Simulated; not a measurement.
# Band-structure calculation of LaCuSeO (part 2 of 2)

The same run, continued: LaCuSeO (8 atoms in the cell); DFT, r2SCANh, plane waves, PAW, no spin polarisation; cutoff 500 eV, 4×4×2 k-mesh, fixed occupations. The structure derives from an entry of the Crystallography Open Database. The geometry comes from this level: r2SCAN.

Geometry of the input (Å; fractional positions):
```
4.0571  0.0000  0.0000
0.0000  4.0571  0.0000
0.0000  0.0000  8.8168
La 0.5000  0.0000  0.1403
La 0.0000  0.5000  0.8597
Cu 0.5000  0.5000  0.5000
Cu 0.0000  0.0000  0.5000
Se 0.5000  0.0000  0.6669
Se 0.0000  0.5000  0.3331
O  0.5000  0.5000  0.0000
O  0.0000  0.0000  0.0000
```

**Output, continued**
```
--- Forces (eV/Å), atoms counted from 1 ---
  atom   1  La     0.00000000     0.00000000    -0.09840107
  atom   2  La     0.00000000     0.00000000     0.09840107
  atom   3  Cu    -0.00000000     0.00000000     0.00000000
  atom   4  Cu    -0.00000000     0.00000000     0.00000000
  atom   5  Se     0.00000000     0.00000000     0.07095009
  atom   6  Se     0.00000000     0.00000000    -0.07095009
  atom   7  O      0.00000000     0.00000000    -0.00000000
  atom   8  O      0.00000000     0.00000000     0.00000000
  max |Σ_I F_I| component: 2.58e-26 eV/Å
--- Stress (GPa, compression-positive) ---
       -0.082460       0.000000       0.000000
        0.000000      -0.082460       0.000000
        0.000000       0.000000      -0.102357
  P = ⅓ Tr σ = -0.0891 GPa (-0.891 kbar)
--- Band table (eV; the first three rows and the last of 12) ---
  k-point 0: bands = ["-105.7311", "-105.7293", "-61.1549", "-61.1538", "-61.1538", "-61.1528", "-61.1396", "-61.1396", "-38.2555", "-38.2555", "-38.2554", "-38.2554", "-38.2538", "-38.2536", "-38.2516", "-38.2515", "-38.2504", "-38.2504", "-22.3813", "-22.1507", "-9.2843", "-8.0523", "-5.3843", "-5.3843", "-5.1152", "-4.8984", "-4.8984", "-4.0719", "-2.6443", "-2.2735", "6.0071", "6.0788", "6.7134", "6.8917", "6.8917", "7.2094", "7.2094", "7.5954", "8.0233", "8.0233", "8.2969", "8.4775", "8.4775", "9.1157", "9.2249", "9.5120", "9.7755", "9.7755", "9.8616", "11.0333", "11.5160", "11.5160", "14.1095", "14.2713", "14.5166", "14.9537", "15.9109", "16.0810"]
  k-point 1: bands = ["-105.7311", "-105.7293", "-61.1549", "-61.1538", "-61.1538", "-61.1528", "-61.1396", "-61.1396", "-38.2555", "-38.2555", "-38.2554", "-38.2554", "-38.2538", "-38.2536", "-38.2516", "-38.2515", "-38.2504", "-38.2504", "-22.3812", "-22.1507", "-9.2834", "-8.0523", "-5.3843", "-5.3843", "-5.1693", "-4.8985", "-4.8985", "-3.9182", "-2.8666", "-2.1483", "5.4030", "6.7049", "6.8141", "6.8141", "7.0144", "7.3824", "7.4939", "7.4939", "7.6837", "7.6837", "8.2968", "8.6127", "8.6127", "9.1453", "9.3562", "9.5119", "9.8336", "9.8336", "9.8616", "10.5472", "11.4126", "11.4126", "14.2151", "14.6195", "14.6901", "14.7822", "15.9109", "16.1892"]
  k-point 2: bands = ["-105.7308", "-105.7296", "-61.1546", "-61.1531", "-61.1517", "-61.1516", "-61.1416", "-61.1416", "-38.2555", "-38.2555", "-38.2554", "-38.2554", "-38.2537", "-38.2536", "-38.2516", "-38.2515", "-38.2504", "-38.2503", "-22.3215", "-22.1571", "-9.3600", "-8.6724", "-5.2877", "-5.2424", "-5.1380", "-4.9409", "-4.7716", "-3.6174", "-2.6823", "-2.2265", "6.0856", "6.3044", "6.9247", "7.0407", "7.0859", "7.1251", "7.2207", "7.3939", "7.7745", "7.8007", "8.1140", "8.4896", "8.5669", "9.0534", "9.1997", "9.2912", "9.3387", "9.3920", "10.2722", "10.6724", "10.8249", "11.2847", "14.6862", "14.7229", "15.5179", "15.6779", "15.7060", "15.8860"]
  k-point 11: bands = ["-105.7302", "-105.7302", "-61.1547", "-61.1547", "-61.1538", "-61.1538", "-61.1384", "-61.1384", "-38.2556", "-38.2556", "-38.2554", "-38.2554", "-38.2533", "-38.2533", "-38.2516", "-38.2516", "-38.2502", "-38.2502", "-22.1580", "-22.1580", "-9.6596", "-9.6596", "-5.3573", "-5.3573", "-5.3111", "-5.3111", "-3.3059", "-3.3059", "-2.2699", "-2.2699", "5.6846", "5.6846", "6.5672", "6.5672", "7.3672", "7.3672", "8.2043", "8.2043", "8.2074", "8.2074", "8.4935", "8.4935", "8.6521", "8.6521", "8.9869", "8.9869", "9.3079", "9.3079", "9.3437", "9.3437", "10.0470", "10.0470", "15.1521", "15.1521", "15.7908", "15.7908", "15.9446", "15.9446"]
```

**File rho_z.tsv**
```
# z_ang	rho[e/angstrom^3]
# format = dft-planar-average/11
# lattice	4.057084814	0.000000000	0.000000000
# lattice	0.000000000	4.057084814	0.000000000
# lattice	0.000000000	0.000000000	8.816751249
# sites	8
# site	57	2.028542407	0.000000000	1.237275486
# site	57	0.000000000	2.028542407	7.579475762
# site	29	2.028542407	2.028542407	4.408375624
# site	29	0.000000000	0.000000000	4.408375624
# site	34	2.028542407	0.000000000	5.879997462
# site	34	0.000000000	2.028542407	2.936753787
# site	8	2.028542407	2.028542407	0.000000000
# site	8	0.000000000	0.000000000	0.000000000
0.000000	9.305943e-1
0.122455	8.949913e-1
0.244910	7.990239e-1
0.367365	6.744131e-1
0.489820	5.611942e-1
0.612274	4.840178e-1
0.734729	4.396294e-1
0.857184	4.136761e-1
0.979639	3.985957e-1
1.102094	3.904543e-1
1.224549	3.857501e-1
1.347004	3.813300e-1
1.469459	3.747813e-1
1.591913	3.641724e-1
1.714368	3.476461e-1
1.836823	3.246805e-1
1.959278	2.989036e-1
2.081733	2.775569e-1
2.204188	2.723791e-1
2.326643	3.017177e-1
2.449098	3.904685e-1
2.571552	5.689653e-1
2.694007	8.386306e-1
2.816462	1.112630e0
2.938917	1.232189e0
3.061372	1.113085e0
3.183827	8.442149e-1
3.306282	5.843581e-1
3.428737	4.182039e-1
3.551191	3.477526e-1
3.673646	3.627648e-1
3.796101	4.773713e-1
3.918556	7.481010e-1
4.041011	1.272172e0
4.163466	2.076683e0
4.285921	2.916043e0
4.408376	3.289862e0
4.530831	2.916043e0
4.653285	2.076683e0
4.775740	1.272172e0
4.898195	7.481010e-1
5.020650	4.773713e-1
5.143105	3.627648e-1
5.265560	3.477526e-1
5.388015	4.182039e-1
5.510470	5.843581e-1
5.632924	8.442149e-1
5.755379	1.113085e0
5.877834	1.232189e0
6.000289	1.112630e0
6.122744	8.386306e-1
6.245199	5.689653e-1
6.367654	3.904685e-1
6.490109	3.017177e-1
6.612563	2.723791e-1
6.735018	2.775569e-1
6.857473	2.989036e-1
6.979928	3.246805e-1
7.102383	3.476461e-1
7.224838	3.641724e-1
7.347293	3.747813e-1
7.469748	3.813300e-1
7.592202	3.857501e-1
7.714657	3.904543e-1
7.837112	3.985957e-1
7.959567	4.136761e-1
8.082022	4.396294e-1
8.204477	4.840178e-1
8.326932	5.611942e-1
8.449387	6.744131e-1
8.571841	7.990239e-1
8.694296	8.949913e-1
```

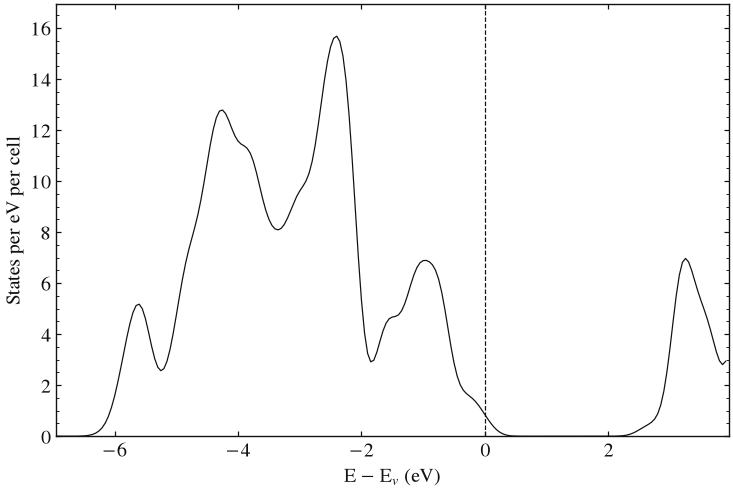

**Figure 1.** Density of states (the curve is built from the levels of the k mesh with Gaussians 0.4 eV wide, which also blur the band edges), with energies from the valence-band top. There is a gap of 2.59 eV on the k-point mesh. Small ripples come from the finite k-point mesh.

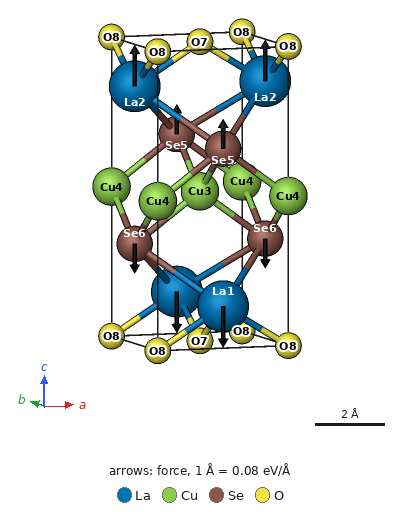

**Figure 2.** Forces on the atoms as black arrows (ball-and-stick view of the cell of the calculation, seen slightly off an axis; atoms are numbered from 1 in the order of the input). The largest act on La1, La2 (0.10 eV/Å); Se5, Se6 (0.07 eV/Å). The geometry is not a stationary point of this energy.

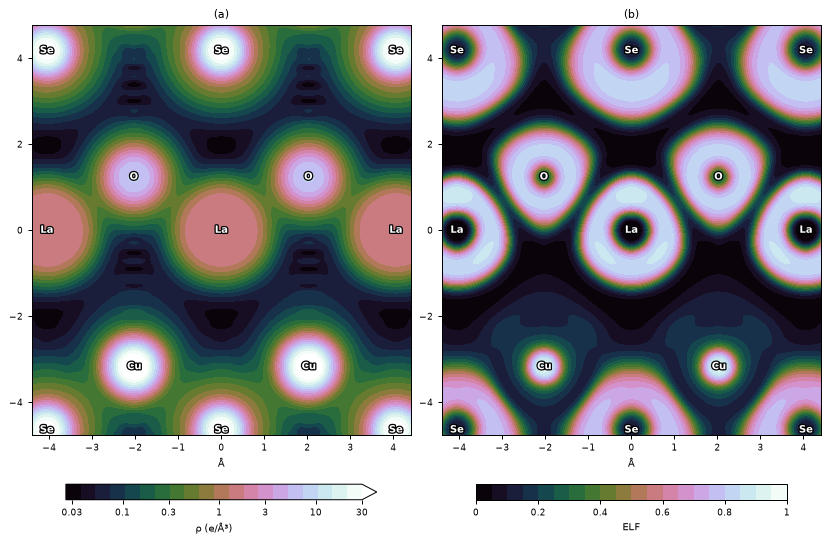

**Figure 3.** (a) valence charge density (pseudo); (b) ELF on the (100) plane of the conventional cell. La–O (2.38 Å): ρ at the midpoint is about 0.49 e/Å³; the ELF peaks at about 0.80 in the valence shell of O, 0.6 Å from its nucleus, and drops to about 0.20 between the two atoms. Cu–Se (2.51 Å): ρ is about 0.39 e/Å³ halfway; the ELF is about 0.45 at the midpoint. Away from the nuclei the density in this plane falls to 0.03 e/Å³ at its lowest. The strong features right at La and Cu lie inside the PAW spheres (semicore, d or f shells) and say nothing about bonding. The fields are those of the smooth PAW valence density.

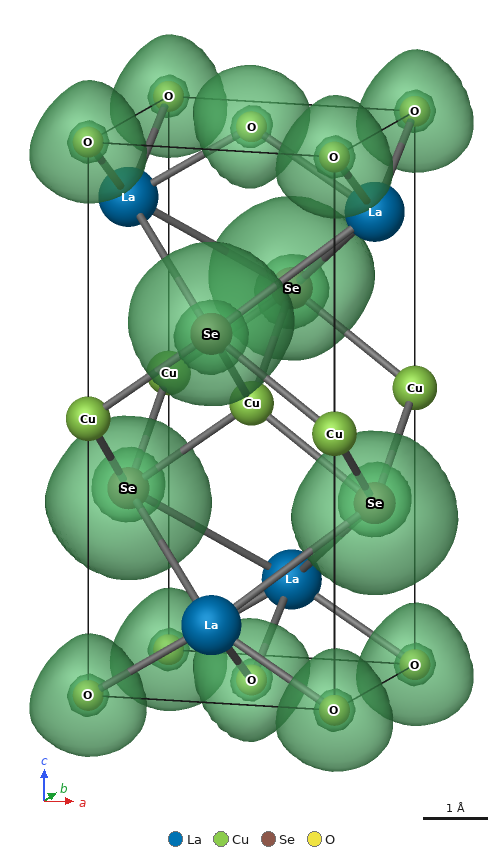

**Figure 4.** Isosurface of the electron localisation function at 0.65 (green), seen slightly off an axis. Core shells and regions of very low density are left out. Sticks mark near contacts. The outline is the cell set on symmetry axes. Values along some short contacts: La–O (2.38 Å): the ELF peaks at about 0.80 in the valence shell of O, 0.6 Å from its nucleus, and drops to about 0.20 between the two atoms. Cu–Se (2.51 Å): the ELF is about 0.45 at the midpoint.

Timing: the r2SCANh single point behind this (8 atoms in its input) took 2.5 min of wall time on 4 threads of Arm Neoverse V1, with a peak memory of 3.8 GiB. The command was `dft run input.yaml --threads 4 --pin off --max-ram 7372MiB --backend cpu --events-out ev --progress --plain --runs-dir out`. The host was shared, so the time is rough. The program was a development build.
